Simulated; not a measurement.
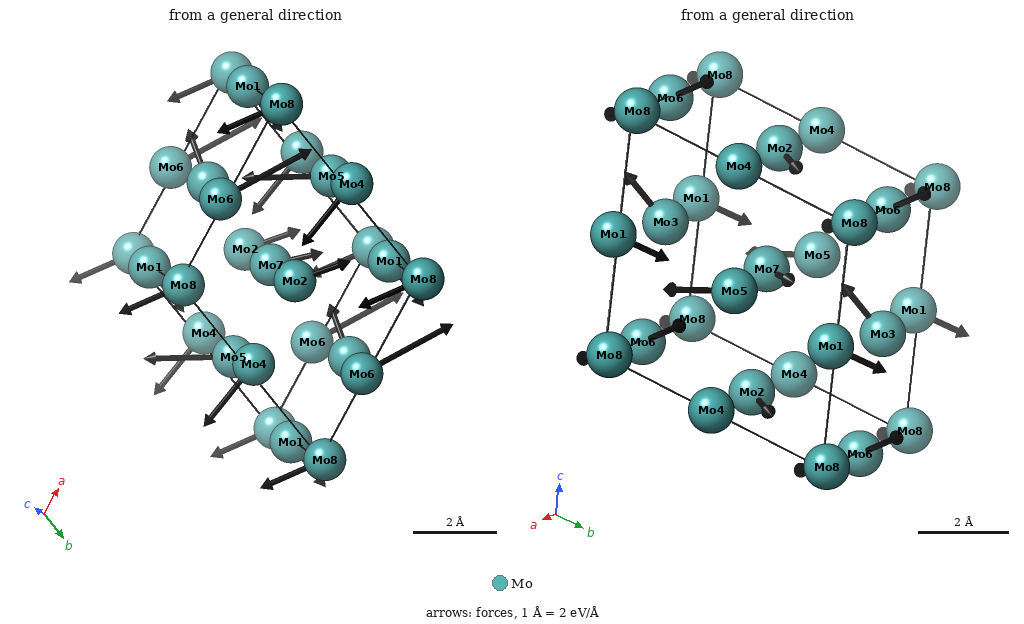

The figure gives a spheres-only picture of the atoms, viewed from two general directions. The wireframe shows the cell (the run's own, in a reduced setting). The arrows are the computed forces on the atoms.

System: Mo. Theory: DFT PBE, scalar-relativistic, plane waves, PAW. Numerical settings: a kinetic-energy cutoff of 420 eV, k-points about 0.12 Å⁻¹ apart, Gaussian smearing of 0.15 eV, no spin polarisation.

Q: Is the structure at a minimum of the energy?

A: No. The atoms still feel forces of up to about 4.2 eV/Å, far above a usual threshold of 0.01 to 0.03 eV/Å.

Q: Which atom carries the strongest force?

A: Mo6, about 4.2 eV/Å.

It derives from a structure as deposited in the Crystallography Open Database. The cell was then strained or its atoms displaced on purpose. The program was used for an electronic-structure calculation on it.

Timing: the PBE single point behind this (8 atoms in its input) took 2.9 min (wall time) on 2 threads of virtual AMD Turin (Zen 5), with a peak memory of 4.3 GiB. The host was shared with other jobs. The program was a development build.
